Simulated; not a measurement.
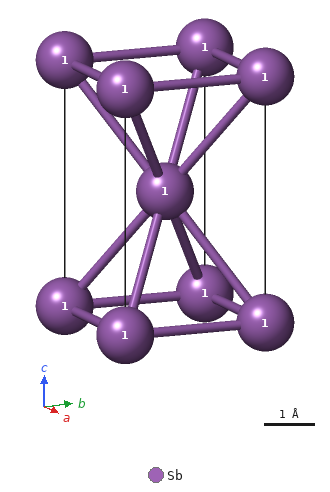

**Figure 1.** The input geometry (ball-and-stick view of the cell 2 times as large as that of the calculation, set on its symmetry axes, seen slightly off an axis; atoms are numbered from 1 in the order of the input). Near neighbours in the crystal (not all of them lie inside the picture): Sb has 12 Sb at 3.07 to 3.33 Å.

# Run report: Sb, field-gradient calculation

The run: field-gradient calculation of Sb (I4/mmm, 1 atom in the cell). Method and program: DFT, PBEsol, PAW with the program's default frozen-core files, scalar-relativistic, no spin polarisation.

The structure derives from an entry of the Crystallography Open Database. Its volume is 1.06 times that of the source entry. It belongs to a series of runs on one base structure; here: volume scaled by 1.06, PAW files. Figures and captions count atoms from 1; the log counts them from 0 in places.

Input file
```yaml
crystal:
  lattice:
    - [-1.5345172977, 1.5345172977, 2.5286397996]
    - [1.5345172977, -1.5345172977, 2.5286397996]
    - [1.5345172977, 1.5345172977, -2.5286397996]
  atoms:
    - { symbol: Sb, position: [0.0, 0.0, 0.0] }
kpoints:
  mp_grid: { grid: [13, 13, 15] }
scf:
  occupations: { method: fermi_dirac, width: 0.03 }
hamiltonian:
  xc: pbesol
  pseudopotentials: { kind: paw }
output:
  forces: true
  stress: true
  eigenvalues: true
  efg: { contact_densities: true }
  write_density: true
  write_potential: true
  elf: true
  volumetric_format: npy
```

Run as:
```bash
dft run input.yaml --threads 1 --pin off --max-ram 3072MiB --backend cpu --events-out ev --progress --plain --runs-dir out
```

The program's output
```
Warning: crystal.symmetry: narrowed to the stabiliser of the k-point mesh — unitary ops 16 → 4; excluded 12 operations that carry a point of the 13×13×15 mesh (shift [0, 0, 0]) off the mesh (the run samples exactly the mesh kpoints.mp_grid names, as under crystal.symmetry.detect: false, and its converged state has the mesh's symmetry, not the crystal's; ε∞, the Born charges and the force constants of a linear response (`dielectric:` by the response, `phonons.method: dfpt`) are averaged over those of the crystal's operations that the state keeps within a tolerance, where `mesh_tensors`, `unaveraged_element` or `gamma_mean_max_change_ev_ang2` stands beside them; a row that `dielectric.field_direction` solves alone is averaged likewise, with nothing beside; a Γ-centred mesh of equal divisions is mapped onto itself by every operation and keeps the whole group, as does a half-shifted one under kpoints.further_shifts: images)
Sb: output.efg is read without spin–orbit coupling, which moves field gradients at and beside such atoms by some per cent and up to a factor of two; PAW files take it under magnetization.noncollinear and magnetization.spin_orbit
Engine: dft, x86_64-unknown-linux-gnu
Pseudopotentials: kind: paw
Pseudopotential: Sb, paw, valence charge 15, recommended cutoff 420 eV (normal), Sb.paw
Functional definition: PBEsol
  exchange = pbesol_x
  correlation = pbesol_c
Crystal: 1 atoms, lattice volume = 23.817 Å³
Basis set: ecut = 420 eV, 485 PW (Γ), exchange–correlation on 48×48×48 points (8 copies of the dense FFT grid, shifted against one another)
Bands: 12, of which v1, the nominal top of the filled ones, is band 8 counted from 1 (7 counted from 0)
Symmetry: 4 space group operations
k-points: 686 of 2535
Non-local potential: Sb, projectors of the file, l = 0: 2, l = 1: 2, l = 2: 2, l = 3: 2
PAW form: soft (Blöchl's): semilocal exchange-correlation on the pseudo side does not see the compensation charge
PAW frozen core: Sb, regenerated for the run's functional, and the local potential with it (the file was generated under x = pbe(κ = 0.804, μ = 0.2195149727645171), c = pbe(β = 0.06672455060314922))
PAW one-centre angular grid: Sb, 590 points (default); XC on 64 Gauss nodes
Initial density: superposition of atomic densities (neutral atoms: chi_scale 0, normalization atom), corrected by the library's trained network
Initial wavefunctions: pseudopotential atomic-orbital guess
Functional: x = pbesol(κ = 0.804, μ = 0.12345679012345678), c = pbesol(β = 0.046)
SCF iter   1: F=—  HF=-6407.774753 eV  |F-HF|=—  |Δ(HF+E_count)|=         —  Δρ=3.01e-3  dr2=1.09e-3  ethr=1.77e-3  ⟨swp⟩=6.0  Hψ=49387  notcnv=0
preconditioner: auto → Kerker (q_TF=auto, 2.526 Å⁻¹)  [metal: Δε(μ)=0.011 eV  Ē_g=29.007 eV  σ=0.030 eV  W_gap=0.09  n_scr=10 (ndim 8)  ℏωp=29.5 eV  f_vac=0.000  D(μ)=0.68/eV (n_scr^D=0)]
SCF iter   2: F=—  HF=-6407.773748 eV  |F-HF|=—  |Δ(HF+E_count)|=   1.00e-3  Δρ=1.71e-3  dr2=4.20e-4  ethr=7.29e-6  ⟨swp⟩=1.9  Hψ=15251  notcnv=0  defer=7
SCF iter   3: F=—  HF=-6407.773620 eV  |F-HF|=—  |Δ(HF+E_count)|=   1.28e-4  Δρ=3.34e-4  dr2=1.69e-5  ethr=2.80e-6  ⟨swp⟩=2.0  Hψ=13113  notcnv=0  defer=7
SCF iter   4: F=—  HF=-6407.773605 eV  |F-HF|=—  |Δ(HF+E_count)|=   1.53e-5  Δρ=1.67e-4  dr2=6.74e-6  ethr=1.13e-7  ⟨swp⟩=2.0  Hψ=13120  notcnv=0  defer=7
SCF iter   5: F=—  HF=-6407.773602 eV  |F-HF|=—  |Δ(HF+E_count)|=   2.70e-6  Δρ=8.16e-5  dr2=1.65e-6  ethr=4.50e-8  ⟨swp⟩=2.0  Hψ=12953  notcnv=0  defer=7
SCF iter   6: F=—  HF=-6407.773601 eV  |F-HF|=—  |Δ(HF+E_count)|=   7.77e-7  Δρ=2.65e-5  dr2=1.72e-7  ethr=1.10e-8  ⟨swp⟩=2.2  Hψ=13210  notcnv=0  defer=7
SCF iter   7: F=-6407.773601 eV  HF=-6407.773601 eV  |F-HF|=1.26e-8  |Δ(HF+E_count)|=   1.04e-7  Δρ=6.24e-6  dr2=1.02e-8  ethr=6.67e-10  ⟨swp⟩=9.6  Hψ=55056  notcnv=0
SCF 1 converged in 7 iterations: F = -6407.773601 eV  dr2 = 1.02e-8
  greatest PAW one-centre occupation: 0.997 electrons in one spin orbital (limit 2), on the Sb atom at site 0 (counted from 0), in its partial waves of l = 2
```

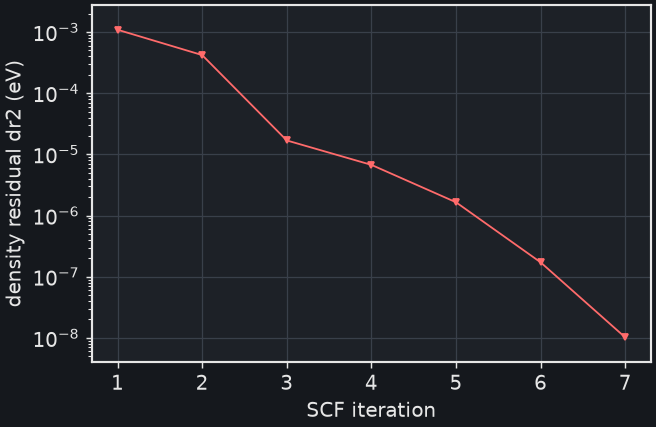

**Figure 2.** Convergence of the self-consistent field: density residual dr2 against the SCF iteration. The residual falls at every step.

```
SCF converged after 7 iterations
Free energy (F): -6407.773601 eV
Harris-Foulkes:  -6407.773601 eV  (|F-HF|=1.26e-8)
Internal energy: -6407.771631 eV  (E = F + TS)
E sigma→0 (E₀):  -6407.772616 eV
Entropy (-TS):   -0.001970 eV (-1.970 meV/atom)
Fermi energy:    13.615852 eV
--- Per-component energies (eV) ---
  E_band       = -116.684163
  E_kinetic    = 209.323724
  E_local      = -1338.268734  (includes V_loc(G=0)·N_el)
  E_nonlocal   = 363.896568
  E_hartree    = 619.792708
  E_xc         = -138.764310
  E_vxc        = -98.265752  (∫ρ·V_xc dr)
  E_paw        = -4499.092716  (= ΣΔE_a)
  E_vpaw       = -492.960339  (= ΣTr[D̂ρ^β])
  E_aug_tail   = -0.000002  (compensation charges beyond the density's cutoff)
  E_ewald      = -1624.990725
  E_core_change = 0.331857  (= ΣΔE_core)
  E_smearing   = -0.001970  (= −TS)
  E_closure    = 0.000000  (closes the sum)
  Σ components = -6407.773601   (vs F -6407.773601, Δ=0.00e0)
--- Forces (eV/Å), atoms counted from 1 ---
  atom   1  Sb     0.00000000     0.00000000     0.00000000
  max |Σ_I F_I| component: 1.97e-31 eV/Å
--- Stress (GPa, compression-positive) ---
        8.809742       0.189063       0.007032
        0.189063       8.809742       0.007032
        0.007032       0.007032       7.524469
  P = ⅓ Tr σ = 8.3813 GPa (83.813 kbar)
--- PAW observables at the nuclei: V_zz in 10²¹ V/m², potentials from the cell's mean, atoms counted from 1 ---
  atom   1  Sb V_zz =    +4.829678   η = 0.1263   by run symmetry: allowed
            electrostatic potential = -8413.985692 V   contact ρ = 1348214.088886 e/Å³
--- Band table (eV; the first three rows and the last of 686) ---
  k-point 0: bands = ["-15.7493", "-15.6764", "-15.6540", "-15.6524", "-15.5780", "-0.3659", "19.5789", "19.9068", "19.9093", "24.0200", "24.2344", "25.2780"]
  k-point 1: bands = ["-15.7385", "-15.6726", "-15.6559", "-15.6512", "-15.5819", "-0.2198", "19.0813", "19.1261", "19.3593", "22.8606", "24.8797", "25.2569"]
  k-point 2: bands = ["-15.7078", "-15.6656", "-15.6623", "-15.6435", "-15.5926", "0.2184", "17.5797", "18.0905", "18.1336", "21.4786", "25.0573", "25.7358"]
  k-point 685: bands = ["-15.7795", "-15.7043", "-15.5645", "-15.5610", "-15.5553", "4.5813", "7.3619", "14.5302", "15.6024", "19.6229", "20.7058", "34.5974"]
```

File v_z.tsv
```
# z_ang	v_es[eV]	v_tot[eV]
# format = dft-planar-average/11
# xc	pbesol
# density_cutoff_ev	1680
# datasets	Sb=:simpson_from_first_knot:soft:shift=-1269804
# lattice	-1.534517298	1.534517298	2.528639800
# lattice	1.534517298	-1.534517298	2.528639800
# lattice	1.534517298	1.534517298	-2.528639800
# sites	1
# site	51	0.000000000	0.000000000	0.000000000
0.000000	5.103129e0	-7.104951e0
0.138841	5.165313e0	-7.003577e0
0.277683	5.352367e0	-6.700804e0
0.416524	5.665372e0	-6.200903e0
0.555365	6.105423e0	-5.513265e0
0.694207	6.672146e0	-4.656377e0
0.833048	7.361011e0	-3.659031e0
0.971889	8.157028e0	-2.562988e0
1.110731	9.025254e0	-1.428784e0
1.249572	9.900132e0	-3.394398e-1
1.388413	1.068268e1	6.007271e-1
1.527255	1.124312e1	1.260391e0
1.666096	1.144941e1	1.501258e0
1.804938	1.124312e1	1.260391e0
1.943779	1.068268e1	6.007271e-1
2.082620	9.900132e0	-3.394398e-1
2.221462	9.025254e0	-1.428784e0
2.360303	8.157028e0	-2.562988e0
2.499144	7.361011e0	-3.659031e0
2.637986	6.672146e0	-4.656377e0
2.776827	6.105423e0	-5.513265e0
2.915668	5.665372e0	-6.200903e0
3.054510	5.352367e0	-6.700804e0
3.193351	5.165313e0	-7.003577e0
```

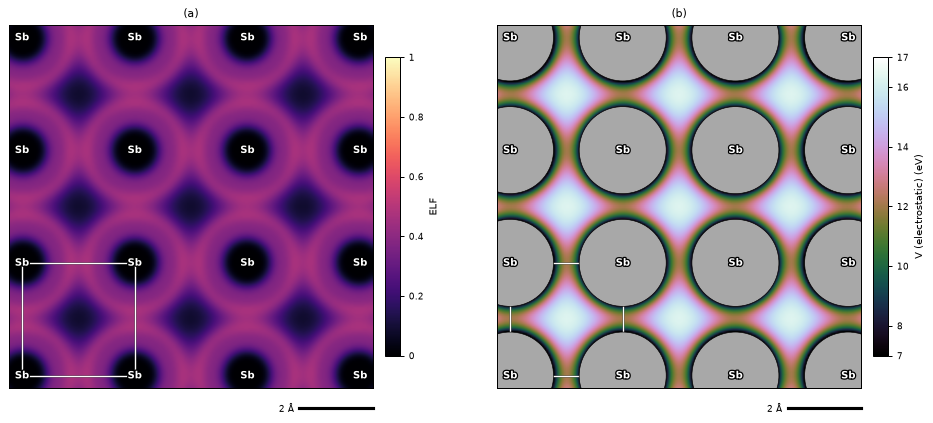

**Figure 3.** (a) ELF; (b) electrostatic potential energy of an electron on the (001) plane of the conventional cell. Grey discs, where drawn, cover atomic cores. Sb–Sb (3.07 Å): the ELF is about 0.45 at the midpoint (metallic bonding. Outside the cores the potential energy rises away from the atoms and is highest about 2.2 Å from the nearest atoms; outside the discs it spans about 9 eV, and its zero is arbitrary. The fields are those of the smooth PAW valence density.

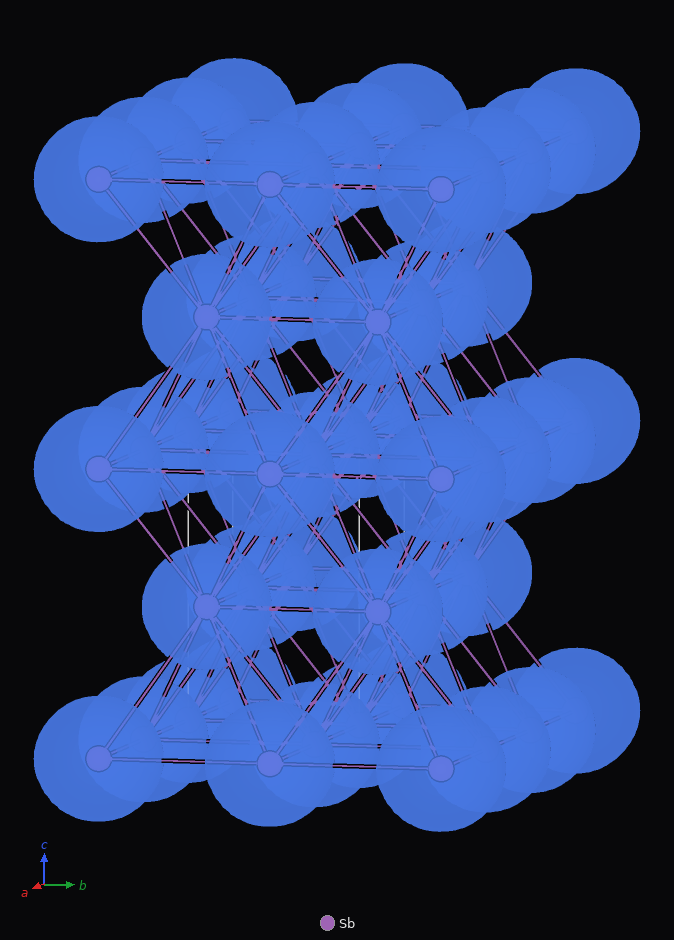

**Figure 4.** Isosurface of the valence electron density at 0.4 e/Å³ (blue), seen slightly off an axis. Sticks mark near contacts. The outline is the cell set on symmetry axes. At this value the density breaks into separate islands; it holds about 75 % of the electrons treated as valence (semicore included). It is pinched off along the Sb–Sb (3.07 Å) and Sb–Sb (3.33 Å) contacts. On the grid the lowest density along these lines, outside the cores, is 0.25 e/Å³ (Sb–Sb, 3.07 Å) and 0.17 e/Å³ (Sb–Sb, 3.33 Å).

Summary

| quantity | value |
| --- | --- |
| outcome | converged |
| space group (tolerance 0.01 Å) | I4/mmm (139) |
| electrons treated | 15 |
| free energy | −6407.7736 eV |
| Fermi energy | 13.616 eV |
| pressure | 8.38 GPa |
| field gradient V_zz (10²¹ V/m²) | Sb 4.83 |
| largest force (length of the vector) | under 0.001 eV/Å |
| hardware | 1 thread of Intel Xeon (Sapphire Rapids), 64 GiB of memory available, shared host |
| wall time | 12 s |
| peak memory | 0.52 GiB |

Remarks

Warnings of the run: the field gradients leave out spin–orbit coupling; the k-point mesh lowers the symmetry that the run can use. The cell is under a pressure of 8.4 GPa at this level, so it is not at its volume of zero pressure.
